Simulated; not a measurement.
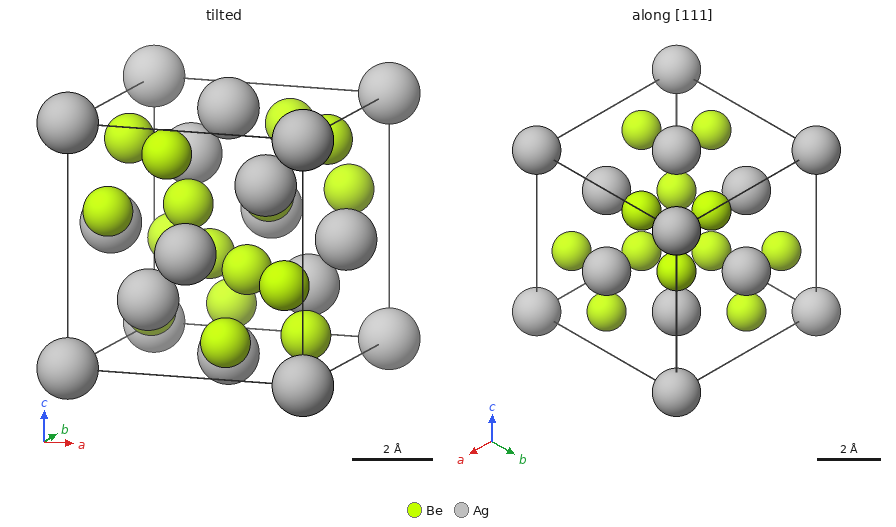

Shown here is a spheres-only view of the crystal, taken slightly off an axis and along [111]. Lines trace the edges of the conventional unit cell. Cell: a = 6.287 Å, b = 6.287 Å, c = 6.287 Å, α = 90.00°, β = 90.00°, γ = 90.00°.

- The compound is Be2Ag.
- Space group: Fd-3m (No. 227). Lattice: face-centred cubic.
- The structure is of the kind named cubic Laves phase (C15, MgCu₂ type).
- Counting shared atoms by their share gives 16 Be, 8 Ag, or 24 atoms.
- Each Be atom has six Be and six Ag (about 2.2 Å to Be, 2.6 Å to Ag) around it. About every Ag there are twelve Be and four Ag (about 2.6 Å to Be, 2.7 Å to Ag).

The structure was taken from a structure as deposited in the Crystallography Open Database. Earlier steps of the study may have refined or changed the cell and positions. The program was used for an electronic-structure calculation on it.

At this level of theory the cell isn't at rest (compressed, at 8 GPa), so its distances can differ from those at equilibrium, the more so the softer the solid.

Time and hardware: the run behind this (6 atoms in its input) took 6.6 s of wall time on 2 threads (processor not recorded). The program was a development build.
